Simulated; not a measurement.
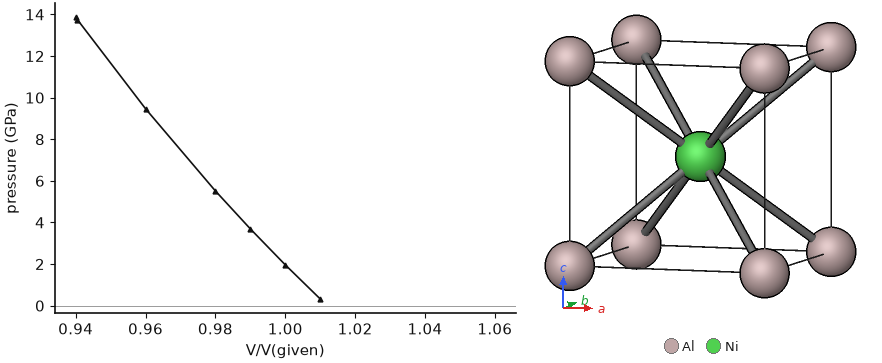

The picture above shows the pressure against V/V(given) for AlNi, space group Pm-3m (No. 221). The conventional cell is drawn beside the plot.

Structure:
```yaml
crystal:
  lattice:
    - [2.88100, 0.00000, 0.00000]
    - [0.00000, 2.88100, 0.00000]
    - [0.00000, 0.00000, 2.88100]
  atoms:
    - { symbol: Al, position: [0.00000, 0.00000, 0.00000] }
    - { symbol: Ni, position: [0.50000, 0.50000, 0.50000] }
```

Computed with an electronic-structure code: periodic Kohn-Sham DFT of a crystal at fixed atoms, scaled to the stated factor times the given cell; pressure positive in compression. Level: PBE, collinear spin. The state reached is without moments.

```csv
setting,value
method,frozen-core PAW
relativity,scalar
k mesh,13×13×13
occupations,Fermi–Dirac
smearing width,0.05 eV
wave cutoff,420 eV
PAW set,soft_2
```

V(given) is 11.96 Å³/atom.

The points at V/V(given) 1.0200, 1.0400 and 1.0600 are left out of the plot. What values does the calculation give there?

```tsv
V/V(given)	pressure (GPa)
1.0200	-1.2
1.0400	-4.1
1.0600	-6.7
```

Limits of the calculation: the moment on Ni can depend on the start.

Time and hardware: 10 timed runs behind this (inputs of 2 atoms) took 5 to 19 s of wall time each (median 6.2 s), on one thread of Intel Xeon Platinum 8488C (Sapphire Rapids). Launch command: `dft run input.yaml --threads 1 --pin off --max-ram 3072MiB --backend cpu --events-out ev --progress --plain --runs-dir out`. The hosts were shared, and the program was a development build.
